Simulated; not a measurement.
**Run report: C, single-point calculation**

System: C (Cmcm, 4 atoms in the cell).
Method: DFT PBE, scalar-relativistic, plane waves, PAW, PAW set soft_1, no spin polarisation.

The structure derives from an entry of the Crystallography Open Database. Figures and captions count atoms from 1; the log counts them from 0 in places.

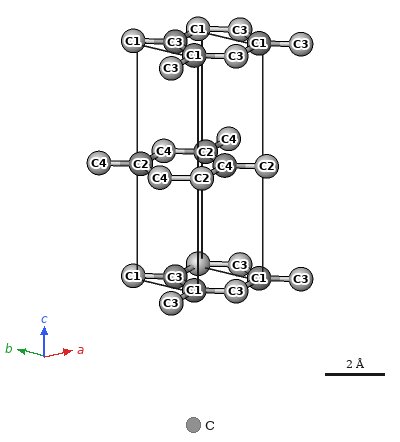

Fig. 1: The structure as given in the input (ball-and-stick view of the cell of the calculation, seen at an oblique angle; neighbours outside the cell are drawn fainter; atoms are numbered from 1 in the order of the input). An atom can appear more than once, as a periodic image. Near neighbours in the periodic cell (some may lie outside the picture): C has 3 C at 1.42 Å.

## Input file
```yaml
crystal:
  lattice:
    - [2.4665231295, 0.0, 0.0]
    - [-1.2332615647, 2.1360716891, 0.0]
    - [0.0, 0.0, 8.5653080463]
  atoms:
    - { symbol: C, position: [0.0666397546, 0.1332795093, 0.0025] }
    - { symbol: C, position: [-0.0666397546, -0.1332795093, 0.5025] }
    - { symbol: C, position: [0.3999743551, 0.7999487103, 0.0025] }
    - { symbol: C, position: [0.6000256449, 0.2000512897, 0.5025] }
basis:
  ecutwfc: 520.0
kpoints:
  mp_grid: { grid: [18, 18, 6] }
hamiltonian:
  xc: pbe
  pseudopotentials: { kind: paw, paw: { folder: soft_1 } }
scf:
  occupations: { method: gaussian, width: 0.15 }
output:
  forces: true
  stress: true
  eigenvalues: true
  write_density: true
  write_potential: true
  elf: true
  volumetric_format: npy
```

Launched with:
```bash
dft run input.yaml --threads 2 --pin off --max-ram 4096MiB --backend cpu --events-out ev --progress --plain --runs-dir out
```

## Output
```
Engine: dft, aarch64-unknown-linux-gnu
Pseudopotentials: kind: paw
Pseudopotential: C, paw, valence charge 4, recommended cutoff 420 eV (normal), [file]
Functional definition: PBE
  parameter kappa = 0.804
  parameter beta = 0.06672455060314922
  exchange = pbe_x(kappa = kappa, mu = beta*pi^2/3)
  correlation = pbe_c(beta = beta)
Crystal: 4 atoms, lattice volume = 45.128 Å³
Basis set: ecut = 520 eV, 1201 PW (Γ), exchange–correlation on 40×40×128 points (8 copies of the dense FFT grid, shifted against one another)
Bands: 12, of which v1, the nominal top of the filled ones, is band 8 counted from 1 (7 counted from 0)
Symmetry: 8 space group operations
Space group: Cmcm (ITA 63), of the structure as read, at distance tolerance 3.6e-5 Å
k-points: 364 of 1944
Non-local potential: C, projectors of the file, l = 0: 2, l = 1: 2, l = 2: 1
PAW form: soft (Blöchl's): semilocal exchange-correlation on the pseudo side does not see the compensation charge
PAW one-centre angular grid: C, 110 points (default); XC on 64 Gauss nodes
Initial density: superposition of atomic densities (chi_scale 0.1, normalization cell)
Initial wavefunctions: pseudopotential atomic-orbital guess
Functional: x = pbe(κ = 0.804, μ = 0.2195149727645171), c = pbe(β = 0.06672455060314922)
SCF iter   1: F=—  HF=-1006.054022 eV  |F-HF|=—  |Δ(HF+E_count)|=         —  Δρ=1.13e-1  dr2=5.26e0  ethr=3.10e-3  ⟨swp⟩=5.5  Hψ=26131  notcnv=0
preconditioner: auto → LDOS  [metal: Δε(μ)=0.000 eV  Ē_g=16.276 eV  σ=0.150 eV  W_gap=0.00  n_scr=6 (ndim 8)  ℏωp=22.1 eV  f_vac=0.145  D(μ)=0.17/eV (n_scr^D=2)  β→1.0]
SCF iter   2: F=—  HF=-1004.184953 eV  |F-HF|=—  |Δ(HF+E_count)|=    1.87e0  Δρ=4.14e-2  dr2=8.64e-1  ethr=3.10e-3  ⟨swp⟩=3.6  Hψ=14502  notcnv=0
SCF iter   3: F=—  HF=-1003.781110 eV  |F-HF|=—  |Δ(HF+E_count)|=   4.04e-1  Δρ=2.34e-3  dr2=2.57e-3  ethr=3.10e-3  ⟨swp⟩=2.8  Hψ=11769  notcnv=0
SCF iter   4: F=—  HF=-1003.780177 eV  |F-HF|=—  |Δ(HF+E_count)|=   9.33e-4  Δρ=2.93e-4  dr2=2.80e-5  ethr=1.61e-5  ⟨swp⟩=2.2  Hψ=8109  notcnv=0
SCF iter   5: F=—  HF=-1003.780206 eV  |F-HF|=—  |Δ(HF+E_count)|=   2.85e-5  Δρ=2.49e-4  dr2=2.42e-5  ethr=1.75e-7  ⟨swp⟩=2.0  Hψ=7302  notcnv=0
SCF iter   6: F=-1003.780200 eV  HF=-1003.780199 eV  |F-HF|=5.28e-8  |Δ(HF+E_count)|=   6.29e-6  Δρ=1.88e-5  dr2=8.45e-8  ethr=6.25e-10  ⟨swp⟩=10.4  Hψ=41439  notcnv=0
SCF 1 converged in 6 iterations: F = -1003.780200 eV  dr2 = 8.45e-8
  greatest PAW one-centre occupation: 0.673 electrons in one spin orbital (limit 2), on the C atom at site 1 (counted from 0), in its partial waves of l = 0
```

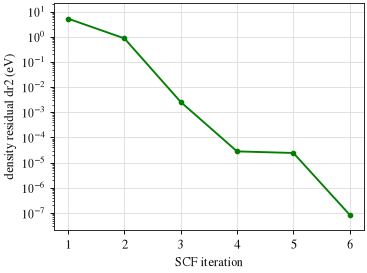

Fig. 2: Convergence of the self-consistent field: density residual dr2 against the SCF iteration. The residual falls at every step.

```
SCF converged after 6 iterations
Free energy (F): -1003.780200 eV
Harris-Foulkes:  -1003.780199 eV  (|F-HF|=5.28e-8)
Internal energy: -1003.778439 eV  (E = F + TS)
E sigma→0 (E₀):  -1003.779319 eV
Entropy (-TS):   -0.001761 eV (-0.440 meV/atom)
Fermi energy:    4.578211 eV
--- Per-component energies (eV) ---
  E_band       = -73.082168
  E_kinetic    = 353.604840
  E_local      = -886.605193  (includes V_loc(G=0)·N_el)
  E_nonlocal   = 93.814740
  E_hartree    = 314.271966
  E_xc         = -187.667498
  E_vxc        = -231.065790  (∫ρ·V_xc dr)
  E_paw        = -400.406487  (= ΣΔE_a)
  E_vpaw       = -31.375961  (= ΣTr[D̂ρ^β])
  E_aug_tail   = 0.000002  (compensation charges beyond the density's cutoff)
  E_ewald      = -290.790809
  E_smearing   = -0.001761  (= −TS)
  E_closure    = 0.000000  (closes the sum)
  Σ components = -1003.780200   (vs F -1003.780200, Δ=0.00e0)
--- Forces (eV/Å), atoms counted from 1 ---
  atom   1  C     -0.00000000    -0.00004312    -0.00000000
  atom   2  C      0.00000000     0.00004312     0.00000000
  atom   3  C     -0.00000000    -0.00016295     0.00000000
  atom   4  C      0.00000000     0.00016295    -0.00000000
  max |Σ_I F_I| component: 5.42e-20 eV/Å
--- Stress (GPa, compression-positive) ---
        0.002583      -0.000000       0.000000
       -0.000000      -0.016945      -0.000000
        0.000000      -0.000000       0.043128
  P = ⅓ Tr σ = 0.0096 GPa (0.096 kbar)
--- Band table (eV; the first three rows and the last of 364) ---
  k-point 0: bands = ["-14.9575", "-14.9233", "-3.2674", "-2.7997", "1.5347", "1.5355", "1.5361", "1.5367", "7.6533", "10.9138", "12.9000", "12.9031"]
  k-point 1: bands = ["-14.9553", "-14.9256", "-3.2383", "-2.8336", "1.5349", "1.5356", "1.5361", "1.5366", "7.8021", "10.5221", "12.9006", "12.9033"]
  k-point 2: bands = ["-14.9490", "-14.9319", "-3.1575", "-2.9242", "1.5352", "1.5357", "1.5360", "1.5362", "8.2323", "9.7170", "12.9023", "12.9037"]
  k-point 363: bands = ["-10.6452", "-10.6452", "-6.1051", "-6.1051", "-4.2328", "-4.2328", "1.8504", "1.8504", "7.3535", "7.3535", "14.1579", "14.1579"]
```

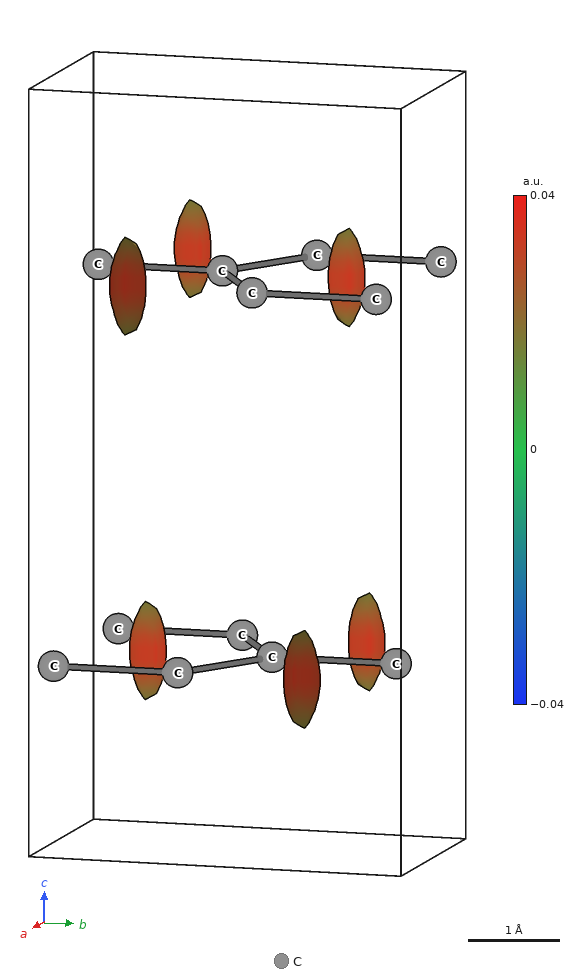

Fig. 3: Non-covalent interaction (NCI) plot: the surface where the reduced density gradient is 0.5, for densities under 0.05 a.u., coloured by sign(λ₂)ρ; seen slightly off an axis. The outline is the cell set on symmetry axes. The plotted fields are those of the smooth pseudo-waves, so they aren't physical inside the PAW spheres.

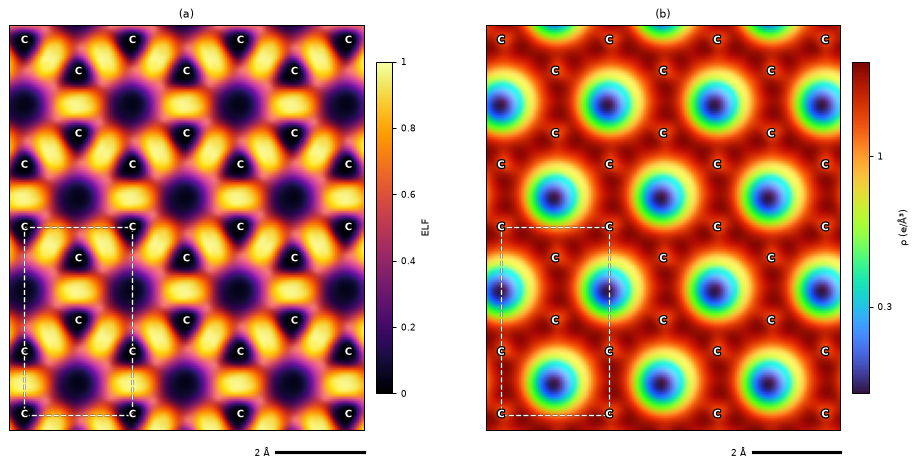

Fig. 4: (a) ELF; (b) valence pseudo-density on the (001) plane of the conventional cell. Atoms in the plane: C. C–C (1.42 Å): the density is about 2 e/Å³ at the midpoint, a local maximum along the line; the ELF peaks at about 0.95 between the atoms, which marks localised, shared-pair bonding. Away from the nuclei the density in this plane falls to 0.15 e/Å³ at its lowest.

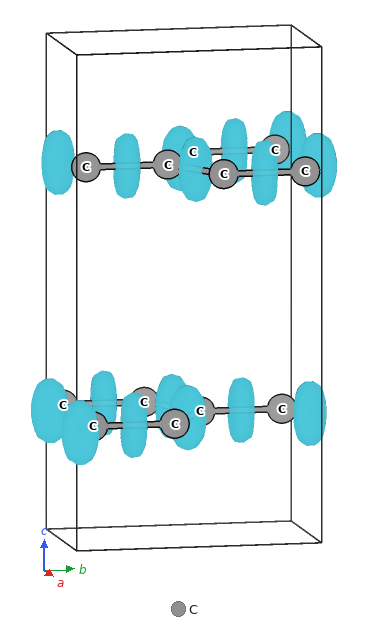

Fig. 5: Isosurface of the electron localisation function at 0.85 (cyan), seen slightly off an axis. Only the valence region is drawn (cores and ρ < 0.01 e/Å³ removed). Sticks mark near contacts. The outline is the cell set on symmetry axes.

## Key numbers

```json
{"quantity": "outcome", "value": "converged"}
{"quantity": "space group (tolerance 0.01 Å)", "value": "Cmcm (63)"}
{"quantity": "electrons treated", "value": "16"}
{"quantity": "free energy", "value": "−1003.7802 eV"}
{"quantity": "Fermi energy", "value": "4.578 eV"}
{"quantity": "gap on the k-point mesh", "value": "none (metallic)"}
{"quantity": "pressure", "value": "0.01 GPa"}
{"quantity": "largest force (length of the vector)", "value": "under 0.001 eV/Å"}
{"quantity": "hardware", "value": "2 threads of Arm Neoverse N1, 98 GiB of memory available, shared host"}
{"quantity": "wall time", "value": "18 s (CPU time 35 s)"}
{"quantity": "peak memory", "value": "0.49 GiB"}
```
